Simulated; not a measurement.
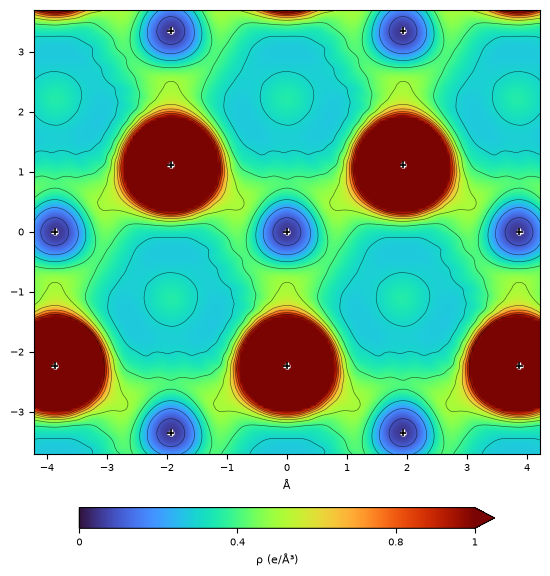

The valence charge density (pseudo) on a plane through atoms (crosses mark nuclei in the plane).

These are results of DFT PBEsol, scalar-relativistic, plane waves, PAW, not measurements.

Candidates:
A. SiNi2, a = 3.87 Å, b = 3.87 Å, c = 4.92 Å, α = 90.00°, β = 90.00°, γ = 120.00°. Space group P6₃/mmc; computed without spin polarisation.
B. HfOs, a = 3.22 Å, b = 3.22 Å, c = 3.22 Å, α = 90.00°, β = 90.00°, γ = 90.00°. Space group Pm-3m; computed without spin polarisation.

Q: Which candidate gave the map?

A: Candidate A: SiNi2 on the (001) plane of the conventional cell, which holds Si and Ni. Si–Ni (2.23 Å): ρ at the midpoint is about 0.54 e/Å³.

Timing: of two timed runs behind this, the shorter needed 30 s of wall time and the longer 70 s, on one thread of Arm Neoverse V1 or Arm Neoverse V2. Shared hosts; development build.
